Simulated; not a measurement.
Mg₂ZnO₃

Input file:

```
crystal:
  lattice:
    - [3.032998591, 0.0, 0.0]
    - [-1.5164992955, 2.6266538294, 0.0]
    - [0.0, 0.0, 7.403316]
  atoms:
    - { symbol: Mg, position: [0.33333333, 0.66666667, 0.6658] }
    - { symbol: Mg, position: [0.66666667, 0.33333333, 0.3342] }
    - { symbol: Zn, position: [0.0, 0.0, 0.0] }
    - { symbol: O, position: [0.33333333, 0.66666667, 0.172619] }
    - { symbol: O, position: [0.66666667, 0.33333333, 0.827381] }
    - { symbol: O, position: [0.0, 0.0, 0.5] }
basis:
  ecutwfc: 420
kpoints:
  mp_grid: { grid: [12, 12, 4] }
hamiltonian:
  xc: pbesol
scf:
  occupations: { method: gaussian, width: 0.02 }
output:
  forces: true
  stress: true
  eigenvalues: true
  write_density: true
  write_potential: true
  elf: true
  volumetric_format: npy
relax:
  adjacent_minimum: "off"
  f_tol: 0.005
  max_steps: 80
  cell: { stress_tol: 0.05 }
```

Run with:

```sh
dft run input.yaml --threads 4 --pin off --max-ram 9216MiB --backend cpu --events-out ev --progress --plain --runs-dir out
```

Below, planes, directions and counts refer to the conventional cell (a = 3.00 Å, b = 3.00 Å, c = 7.31 Å, α = 90.00°, β = 90.00°, γ = 120.00°).

The fields are those of the relaxed geometry.

Space group P-3m1; a cell that goes back to a database of computed crystals (as listed there, or changed since), not necessarily the ambient phase.

Theory: DFT PBEsol, scalar-relativistic, plane waves, PAW.

The density is the valence pseudo-density of a PAW calculation; it isn't the true density close to the nuclei.

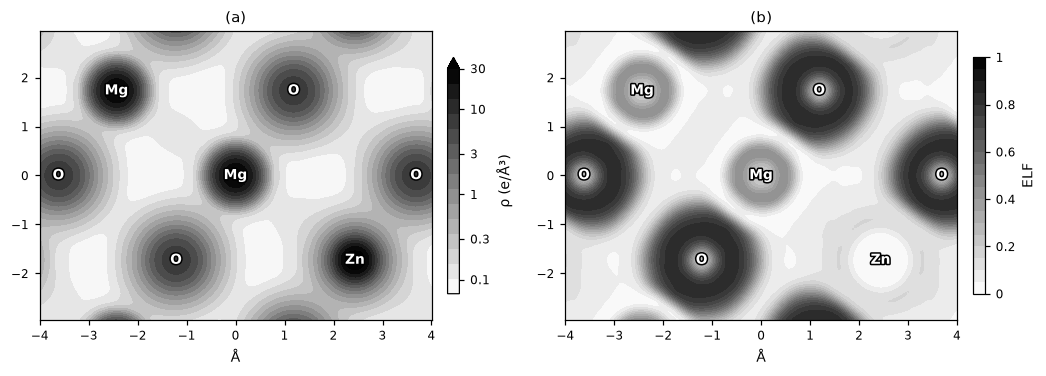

Figure 1. (a) valence charge density (pseudo); (b) electron localisation function on the (110) plane of the conventional cell.

### Describe what can be read from this map.

The plane passes through Mg, Zn and O nuclei. Mg–O (2.10 Å): ρ is about 0.34 e/Å³ halfway; the ELF peaks at about 0.85 in the valence shell of O, 0.6 Å from its nucleus, and is about 0.30 at the midpoint (an ionic contact with no shared pair). Zn–O (2.14 Å): ρ at the midpoint is about 0.42 e/Å³; the ELF peaks at about 0.80 in the valence shell of O, 0.6 Å from its nucleus, and is about 0.20 at the midpoint: no localised pair shows between them. Between the atoms the lowest density in this plane is 0.07 e/Å³.

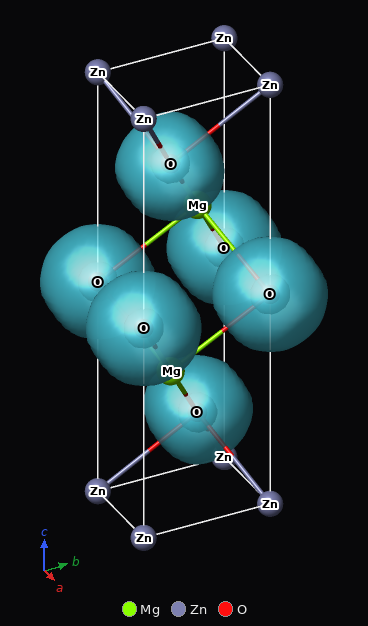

Figure 2. Isosurface of the ELF at 0.65 (cyan), seen slightly off an axis. Only the valence region is drawn (cores and ρ < 0.01 e/Å³ removed). Sticks mark near contacts.

### What do the ELF domains correspond to?

At this value the surface marks out three regions wrapped around O (the valence shell of each), counted in one cell of 6 atoms. Any copies at cell faces, edges or corners count once.

### Does the calculation make it a metal, or give it a gap?

It is gapped, with a Kohn–Sham gap of 3.1 eV on the k-point mesh, an upper bound to the gap of this method.

The PBEsol cell relaxation behind this (6 atoms in its input) took 16 s (wall time) on 4 threads of Arm Neoverse V2, with a peak memory of 0.44 GiB. The host was shared, so the time is rough. The program was a development build.
